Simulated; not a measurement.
System: TaBe2.

Space group Fd-3m. The cell comes from a database of computed structures, not from a measurement.

Input file:

```
crystal:
  lattice:
    - [0.0, 3.2558657342, 3.2558657342]
    - [3.2558657342, 0.0, 3.2558657342]
    - [3.2558657342, 3.2558657342, 0.0]
  atoms:
    - { symbol: Ta, position: [0.75, 0.75, 0.75] }
    - { symbol: Ta, position: [0.5, 0.5, 0.5] }
    - { symbol: Be, position: [0.125, 0.625, 0.125] }
    - { symbol: Be, position: [0.125, 0.125, 0.625] }
    - { symbol: Be, position: [0.625, 0.125, 0.125] }
    - { symbol: Be, position: [0.125, 0.125, 0.125] }
basis:
  ecutwfc: 420
  fft_grid_basis: typed
kpoints:
  mp_grid: { grid: [10, 10, 10] }
hamiltonian:
  xc: pbe
scf:
  occupations: { method: gaussian, width: 0.05 }
output:
  forces: true
  stress: true
  eigenvalues: true
  bader: true
  write_density: true
  volumetric_format: npy
  elf: true
```

Command:

```sh
dft run input.yaml --threads 2 --pin off --max-ram 4096MiB --backend cpu --events-out ev --progress --plain --runs-dir out
```

The picture shows the conventional cell (a = 6.51 Å, b = 6.51 Å, c = 6.51 Å, α = 90.00°, β = 90.00°, γ = 90.00°).

Theory: DFT PBE, scalar-relativistic, plane waves, PAW.

### Predict the deformation density (crystal less neutral atoms): where will charge gather?

Be–Be (2.30 Å): Δρ is about zero at the midpoint.
- Be–Ta (2.70 Å): Δρ is −0.009 e/Å³ at the midpoint.
- Ta–Ta (2.82 Å): Δρ is +0.05 e/Å³ at the midpoint.
- Over the whole cell, outside the masked cores, the largest gain, 0.05 e/Å³, lies 1.4 Å from a tantalum nucleus, and the largest loss lies at the edge of the masked core of Ta.
- The rearranged charge, half the integral of |Δρ|, is about 0.13 e an atom.
- Bader charges: Ta +0.03 and Be −0.01 e. Among metals such charges hang on how the charge between the atoms is shared out.

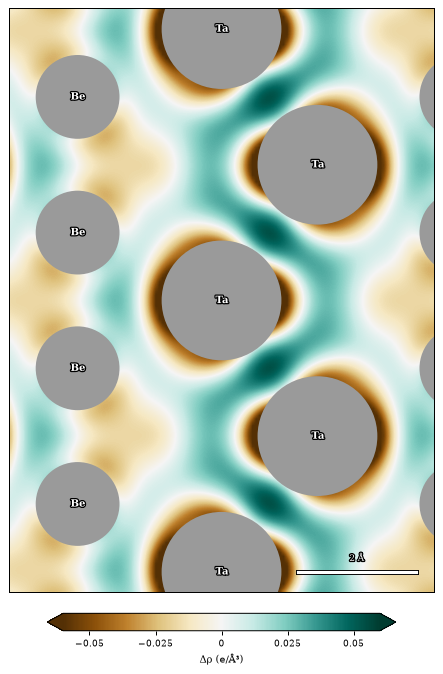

Computed deformation density: a map on the (011) plane of the conventional cell, with grey discs over the atomic cores.

Cores are masked to 1.0 Å (Ta) and 0.7 Å (Be).

Core electrons are frozen (PAW), so the fields are smoothed inside the atomic spheres.

Time and hardware: the run behind this (6 atoms in its input) needed 30 s of wall time on 2 threads of Arm Neoverse V1, with a peak memory of 0.37 GiB. The host was shared, and the program was a development build.
